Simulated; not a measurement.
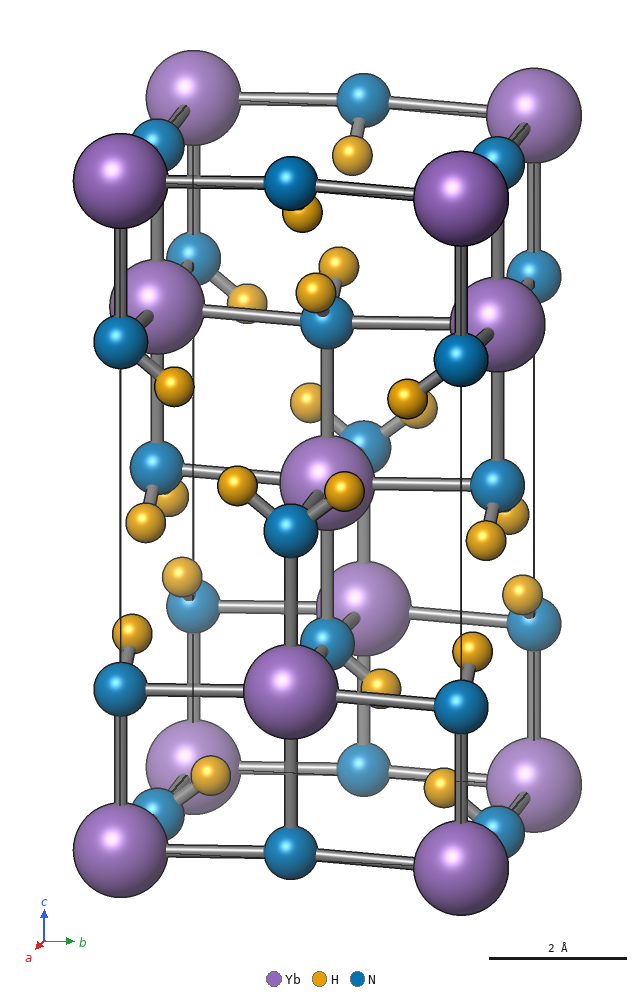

Structure drawing (ball-and-stick), viewed slightly off an axis. One conventional unit cell is framed, with atoms on its boundary repeated.

Unit-cell dimensions: a = 5.113 Å, b = 5.113 Å, c = 10.137 Å, α = 90.00°, β = 90.00°, γ = 90.00°.

The composition is YbH$_{4}$N$_{2}$.

**What lattice type does the structure have?**

Body-centred tetragonal.

**Give the coordination environment of Yb.**

Six N in an octahedral arrangement at about 2.4 to 2.6 Å.

**Describe the environment of the H atoms.**

Each H has one N at about 1.0 Å.

**Does the bonding give isolated units, chains, sheets or a framework?**

The bonds build a three-dimensional framework.

Starting structure: a structure listed in the Materials Project. Earlier steps of the study may have refined or changed the cell and positions. It was the input of a calculation with the program.

Cost: the run behind this (14 atoms in its input) took 31 s of wall time on one thread of Intel Xeon 6975P-C (Granite Rapids), with a peak memory of 0.69 GiB. The host was shared, and the program was a development build.
